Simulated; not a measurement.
System: TaF$_{3}$.

```cif
data_structure
_symmetry_space_group_name_H-M 'P 1'
_symmetry_Int_Tables_number 1
_cell_length_a 3.8383
_cell_length_b 3.8383
_cell_length_c 4.0302
_cell_angle_alpha 90.000
_cell_angle_beta 90.000
_cell_angle_gamma 90.000
_cell_volume 59.37
loop_
_atom_site_label
_atom_site_type_symbol
_atom_site_fract_x
_atom_site_fract_y
_atom_site_fract_z
_atom_site_occupancy
Ta1 Ta 0.00000 0.00000 0.00000 1
F1 F 0.50000 0.00000 0.00000 1
F2 F 0.00000 0.50000 0.00000 1
F3 F 0.00000 0.00000 0.50000 1
```

Space group P4/mmm; computed pressure about 26 GPa in this cell.

Level of theory: DFT PBE, scalar-relativistic, plane waves, PAW.

What can the converged valence pseudo-density and electron localisation function tell about the bonding?

Answer. Ta–F (1.92 Å): ρ at the midpoint is about 0.87 e/Å³; the ELF peaks at about 0.80 in the valence shell of F, 0.5 Å from its nucleus, and drops to about 0.10 between the two atoms: no localised pair shows between them.

Metal or insulator at this level of theory?

Answer. It has no gap at the Fermi level in this calculation; for some compounds with open d or f shells that is a failure of the functional, or of the magnetic order tried, and not a property.

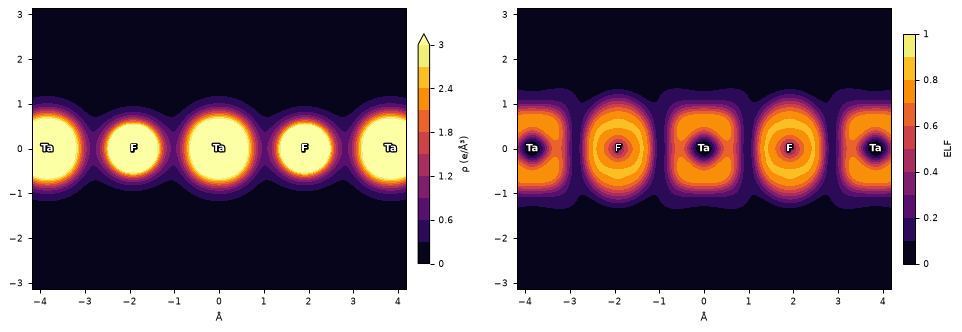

Computed valence pseudo-density and electron localisation function on the (101) plane of the conventional cell, in this order. 

Core electrons are frozen (PAW), and the valence fields are smoothed inside the atomic spheres.

A run of the PBE single point behind this (4 atoms in its input) took 23 s of wall time on one thread of Arm Neoverse V2, with a peak memory of 0.5 GiB. The command was `dft run input.yaml --threads 1 --pin off --max-ram 2560MiB --backend cpu --events-out ev --progress --plain --runs-dir out`. The host was shared, so the time is rough. The program was a development build.
